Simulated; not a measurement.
Structure data:

```cif
data_structure
_symmetry_space_group_name_H-M 'R 3 m :H'
_symmetry_Int_Tables_number 160
_cell_length_a 4.3362
_cell_length_b 4.3362
_cell_length_c 10.0174
_cell_angle_alpha 90.000
_cell_angle_beta 90.000
_cell_angle_gamma 120.000
_cell_volume 163.12
loop_
_atom_site_label
_atom_site_type_symbol
_atom_site_symmetry_multiplicity
_atom_site_Wyckoff_symbol
_atom_site_fract_x
_atom_site_fract_y
_atom_site_fract_z
_atom_site_occupancy
In1 In 3 a 0.33333 0.66667 0.66967 1
P1 P 3 a 0.33333 0.66667 0.41367 1
```

Work out the structure from the coordinates.

The compound is InP. The atoms follow space group R3m (No. 160); the Bravais lattice is rhombohedral (trigonal R). The cell comprises 3 formula units: 3 In, 3 P. Each In atom has four P in a tetrahedral arrangement at 2.56 to 2.62 Å around it. P bonds to four In in a tetrahedral arrangement at 2.56 to 2.62 Å. The bonds build a three-dimensional framework.

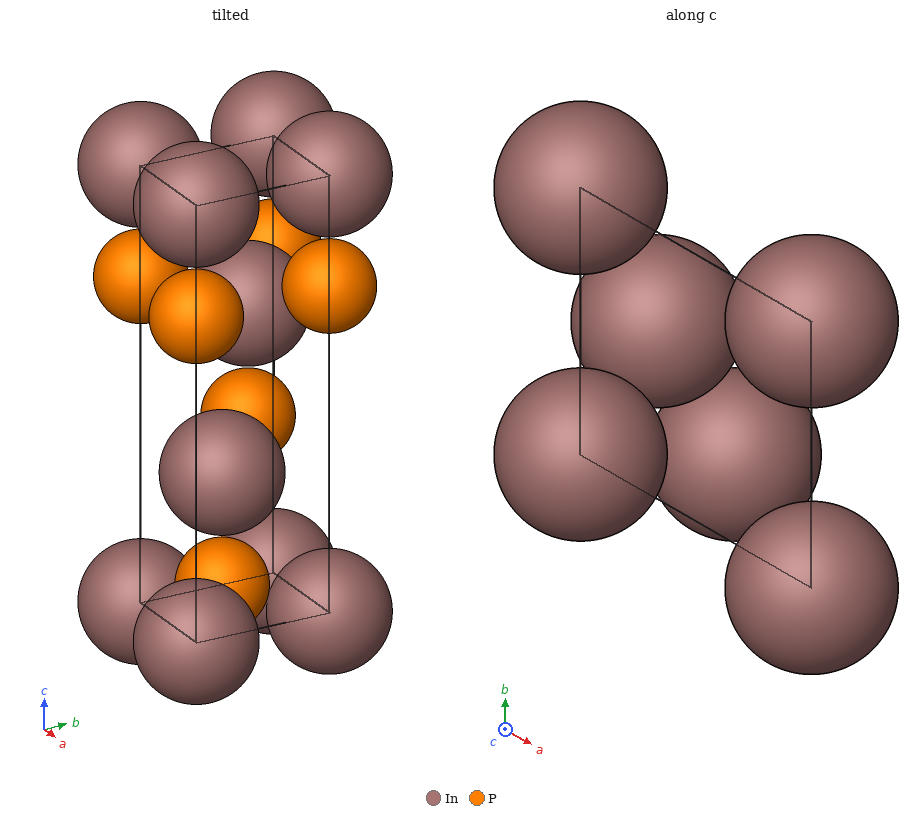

Crystal structure, space-filling style, seen slightly off an axis and along the c axis. The parallelepiped is the conventional unit cell. Colours: indium brown, phosphorus orange.

Provenance: a structure based on an entry of the Crystallography Open Database. It was relaxed with DFT r2SCAN, scalar-relativistic, plane waves, PAW under a constraint or pressure on the cell, so some stress remains.

Time and hardware: the r2SCAN cell relaxation behind this (2 atoms in its input) needed 51 s of wall time on 2 threads of Intel Xeon 6975P-C (Granite Rapids), with a peak memory of 0.81 GiB. Launch command: `dft run input.yaml --threads 2 --pin off --max-ram 5120MiB --backend cpu --events-out ev --progress --plain --runs-dir out`. The host was shared, and the program was a development build.
